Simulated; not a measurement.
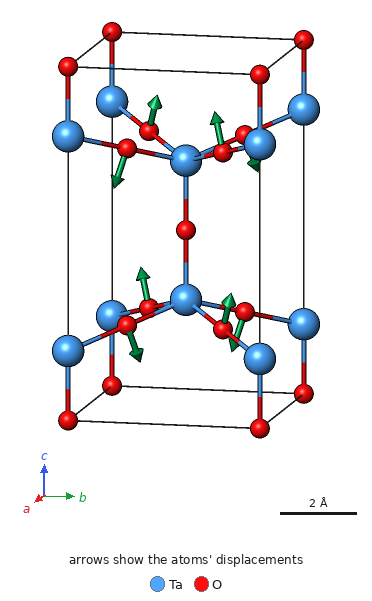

The lowest optical mode of crystalline Ta2O5, space group I4/mmm (No. 139), at the zone centre. The green arrows are the displacements of the atoms (eigenvector over the root of the mass), of arbitrary overall length and sign. A ball-and-stick model of the conventional cell (2 times the calculation's cell), seen slightly off an axis. Lengths and directions refer to the drawn axes.

All numbers below come from an electronic-structure code, DFT PBEsol, scalar-relativistic, plane waves, PAW. Set-up: plane-wave cutoff 420 eV; k-point mesh 8 × 8 × 8; occupations gaussian; smearing width 0.05 eV; no spin polarisation.

Frequencies are those without the non-analytic (LO–TO) term.

Question: Is this crystal at a minimum with respect to the drawn distortion?

Answer: No. This is the B₁u mode at 178i cm⁻¹, the lowest optical level, silent by symmetry (neither infrared- nor Raman-active). The Ta and O (2a) atoms stay at rest; atoms of one kind move against one another, with no net shift of their sublattice; it mainly bends the O–Ta bonds. The frequency is imaginary, so the structure is unstable against this distortion. Freezing in the drawn pattern lowers the space group from I4/mmm to I-42m (No. 121). In all, 2 levels are unstable: B₁u 178i cm⁻¹, A₁u 72i cm⁻¹.

Cost: a run of the PBEsol phonon calculation behind this took 5 min on 2 threads of Arm Neoverse N1, with a peak memory of 1.1 GiB. Launch command: `dft run input.yaml --threads 2 --pin off --max-ram 5120MiB --backend cpu --events-out ev --progress --plain --runs-dir out`. The host was shared with other jobs. The program was a development build.
